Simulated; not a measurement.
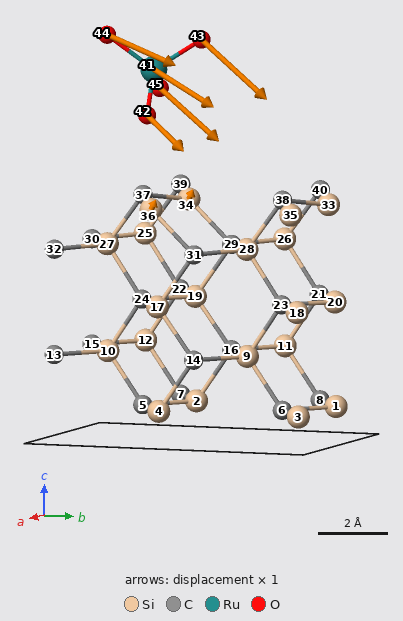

A constrained relaxation of a slab of composition Si20RuC20O4 (cut from the F-43m phase). The starting structure is drawn; orange arrows show the displacements, at their true length.

The picture is a ball-and-stick view of the cell of the calculation, outlined in the plane, without the vacuum (origin shifted), seen slightly off an axis.

Case: 1 RuO4 a cell, tilted, over a bridge Si-C site. The slab is the (1 1 0) face of SiC with RuO4 on it. 16 atoms are held fixed.

All numbers below come from an electronic-structure code, DFT PBE, scalar-relativistic, plane waves, PAW. (plane-wave cutoff 420 eV; k-point mesh 3 × 2 × 1; occupations gaussian; smearing width 0.05 eV; no spin polarisation; dipole correction; atoms relaxed in a fixed cell; force threshold 0.04 eV/Å; at most 100 steps)

### Describe the change and its energy.

After 23 accepted moves (24 points after the start) the energy has fallen by 3.345 eV per cell of the calculation. The largest force component left free by the constraints goes from 1.4 to 0.031 eV/Å. 1 step only repeated the SCF at the same geometry. O43 moves most: 2.85 Å at 55° to the normal (−c side). By element the largest moves are O 2.85 Å, Ru 2.31 Å, Si 0.33 Å, C 0.17 Å. The cell doesn't change. Among the contacts that change: Si34–O45 3.384 → 1.677 Å, Si36–O42 2.825 → 1.677 Å, Ru41–O42 1.710 → 1.900 Å, C29–Si34 1.858 → 1.959 Å. New near contacts form: Si34–O45 (3.38 → 1.68 Å), Si36–O42 (2.82 → 1.68 Å). Bond angles that change, for instance: O43–Ru41–O44 109.5° → 125.3°, Si27–C37–Si34 99.9° → 115.5°, C29–Si34–C37 116.2° → 103.9°. The run may lie on a higher electronic state than the lowest, so the end point isn't shown to be the ground-state structure.

Limits of the set-up: the periodic images lie only 6.2 Å apart, so the values are limited by the cell's size.

The PBE relaxation behind this (45 atoms in its input) needed 12 min of wall time on 4 threads of Intel Xeon Platinum 8375C (Ice Lake), with a peak memory of 3.4 GiB. The command was `dft run input.yaml --threads 4 --pin off --max-ram 12288MiB --backend cpu --events-out ev --progress --plain --runs-dir out`. The host was shared, so the time is rough. The program was a development build.
